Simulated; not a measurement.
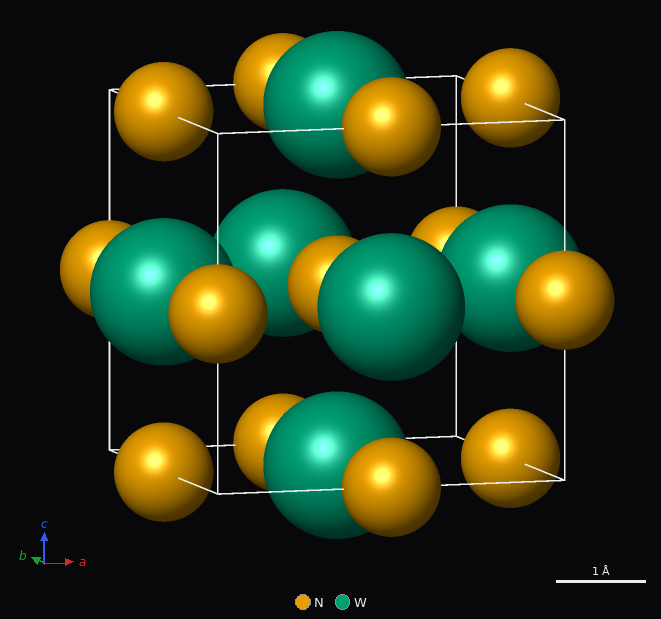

We look at a spheres-only model of the crystal slightly off an axis. Lines trace the edges of the simulation cell.

```yaml
crystal:
  lattice:
    - [4.11640, 0.00000, 0.00000]
    - [0.00000, 4.11640, 0.00000]
    - [0.00000, 0.00000, 4.11640]
  atoms:
    - { symbol: N, position: [0.50000, 0.50000, 0.50000] }
    - { symbol: N, position: [0.50000, 0.00000, 0.00000] }
    - { symbol: N, position: [0.00000, 0.50000, 0.00000] }
    - { symbol: N, position: [0.00000, 0.00000, 0.50000] }
    - { symbol: W, position: [0.50000, 0.50000, 0.00000] }
    - { symbol: W, position: [0.00000, 0.50000, 0.50000] }
    - { symbol: W, position: [0.50000, 0.00000, 0.50000] }
```

The numbers come from an electronic-structure code, DFT, PAW plane waves, PBE, using a 420 eV plane-wave basis, k-point mesh 8×8×8, Fermi-Dirac smearing of 0.1 eV, no spin polarisation. The pressure of the cell is 29 GPa.

What charge does Bader's analysis assign to each element?

Answer. W +2.00 e; N -1.73 to -1.42 e.

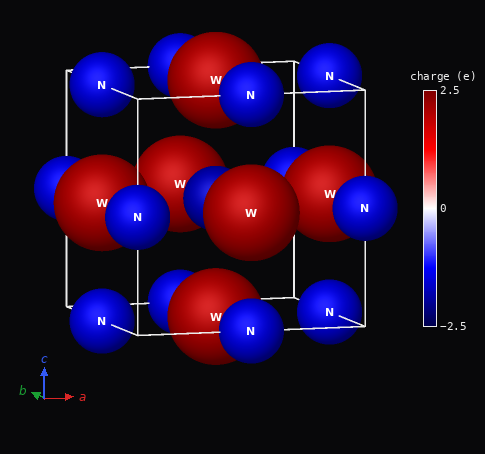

The atoms coloured by those charges.

Note that this is a structure as deposited in the Crystallography Open Database, scaled to 99.6 % of the listed volume, and that it hasn't been relaxed. The program was used for an electronic-structure calculation on it.

At this level of theory the cell isn't at rest (compressed, at 29 GPa), so its distances can differ from those at equilibrium, the more so the softer the solid.

The run behind this (7 atoms in its input) took 73 s on one thread (processor not recorded). The program was a development build.
